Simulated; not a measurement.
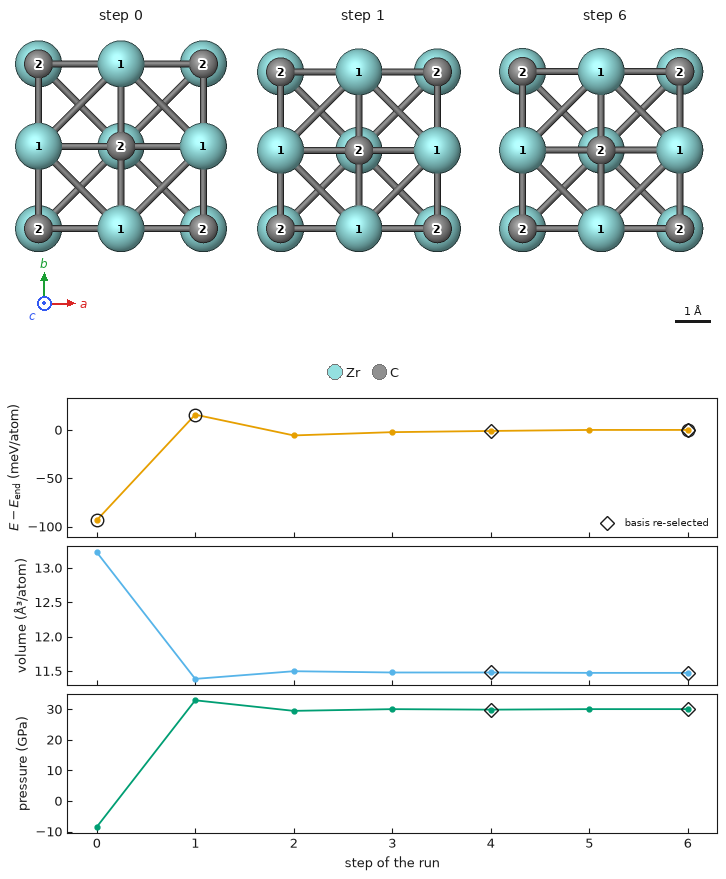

Frames of a relaxation of crystalline ZrC (set up in Fm-3m), marked on the history of the run. A ball-and-stick model of the conventional cell (4 times the calculation's cell), seen along the c axis. Lengths and directions refer to the drawn axes.

The run lets cell and atoms move.

Theory: Kohn-Sham DFT of a periodic cell, PBEsol, built-in PAW.

The input:
```yaml
crystal:
  lattice:
    - [0.0, 2.365, 2.365]
    - [2.365, 0.0, 2.365]
    - [2.365, 2.365, 0.0]
  atoms:
    - { symbol: Zr, position: [0.5, 0.5, 0.5] }
    - { symbol: C, position: [0.0, 0.0, 0.0] }
hamiltonian:
  xc: pbesol
  pseudopotentials: { kind: paw }
kpoints:
  mp_grid: { grid: [10, 10, 10] }
scf:
  occupations: { method: fermi_dirac, width: 0.05 }
output:
  forces: true
  stress: true
  eigenvalues: true
relax:
  f_tol: 0.01
  max_steps: 40
  cell: { stress_tol: 0.05, p_target: 30.0 }
```

Command:
```bash
dft run input.yaml --threads 2 --pin off --max-ram 5632MiB --backend cpu --events-out ev --progress --plain --runs-dir out
```

> What happens along the run?

After 4 accepted moves (6 points after the start) the energy has risen by 93.4 meV per atom. With the target pressure of 30 GPa, the enthalpy E + pV changes by −235 meV per atom. All forces vanish by symmetry, so only the cell relaxes. Pressure: −8.50 GPa at the start and 30.00 GPa at the end. The SCF was repeated twice at an unchanged geometry on a basis and grid sized afresh for the cell, which shifted the energy by 1.2 meV per atom at most. The atoms keep their places relative to the cell (all moves are under 0.005 Å). The drawn cell changes as follows: a = b = c 4.730 → 4.511 Å (−4.6 %); the volume changes by −13.3 %. Near-neighbour distances that change, for instance: Zr1–Zr1 3.345 → 3.190 Å, Zr1–C2 2.365 → 2.255 Å. The space group stays Fm-3m (No. 225). Cost: 4.1 s on 2 threads of Arm Neoverse V2 (shared host), peak memory 0.29 GiB. Energy changes below include the shifts from bases selected anew. From step 0 to 1: volume −13.9 %, energy +109 meV per atom. From step 1 to 6: volume +0.8 %, energy −15.8 meV per atom.

```json
{"step": "0", "E − E(0), meV/atom": "0.00", "pressure, GPa": "-8.50", "volume, Å³/atom": "13.228", "note": ""}
{"step": "1", "E − E(0), meV/atom": "109.20", "pressure, GPa": "32.88", "volume, Å³/atom": "11.386", "note": ""}
{"step": "2", "E − E(0), meV/atom": "87.70", "pressure, GPa": "29.43", "volume, Å³/atom": "11.498", "note": ""}
{"step": "3", "E − E(0), meV/atom": "91.09", "pressure, GPa": "29.99", "volume, Å³/atom": "11.479", "note": ""}
{"step": "4", "E − E(0), meV/atom": "92.33", "pressure, GPa": "29.83", "volume, Å³/atom": "11.479", "note": "same geometry, new basis"}
{"step": "5", "E − E(0), meV/atom": "93.38", "pressure, GPa": "30.00", "volume, Å³/atom": "11.474", "note": ""}
{"step": "6", "E − E(0), meV/atom": "93.39", "pressure, GPa": "30.00", "volume, Å³/atom": "11.474", "note": "same geometry, new basis"}
```
